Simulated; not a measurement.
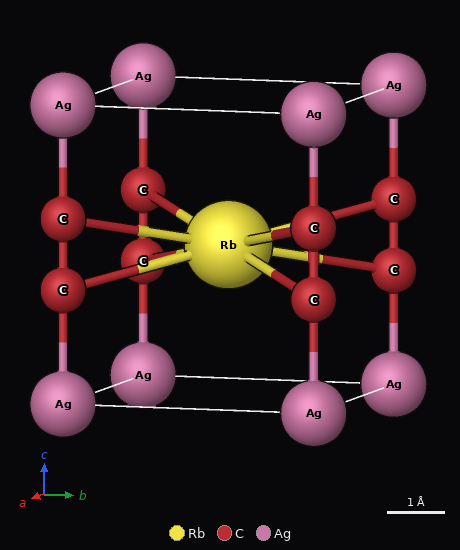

The starting point is a symmetric starting cell of RbAgC2 (made from another compound by putting Ag in place of Au). Style: ball-and-stick. Shown: the cell of the calculation, slightly off an axis.

All numbers below come from DFT PBEsol, scalar-relativistic, plane waves, PAW. (plane-wave cutoff 420 eV; k-point mesh 8 × 8 × 6; occupations gaussian; smearing width 0.01 eV; no spin polarisation)

The variant: The cell is strained by +4.9 % along c and +1.9 % across it (volume +8.8 %) and the C atoms are displaced by 0.22 Å relative to the cell. No relaxation follows. The starting cell wasn't computed here and needn't be at equilibrium, so pressure and forces aren't due to the change alone.

Question: Predict the response.

Answer: Some distances before and after: C–C 1.262 → 1.773 Å, Ag–C 2.017 → 1.891 Å, C–Rb 3.334 → 3.450 Å. The space group stays P4/mmm (No. 123). The pressure is −6.0 GPa (not all of it need come from the change, since the unchanged cell can be under pressure at this level too). The principal stresses (compression positive) are −15.8 GPa along c and −1.1 GPa across it. The largest forces, 11 eV/Å, act on 2 C atoms of the calculation's cell. The forces point straight back along the displacements (cosine −1.00).

Drawn alike, the variant:

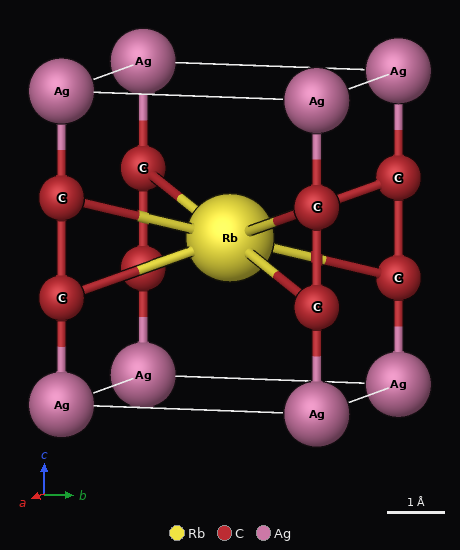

The PBEsol single point behind this (4 atoms in its input) took 17 s of wall time on one thread (processor not recorded). Command: `dft run input.yaml --threads 1 --pin off --max-ram 1331MiB --backend cpu --events-out ev --progress --plain --runs-dir out`. The program was a development build.
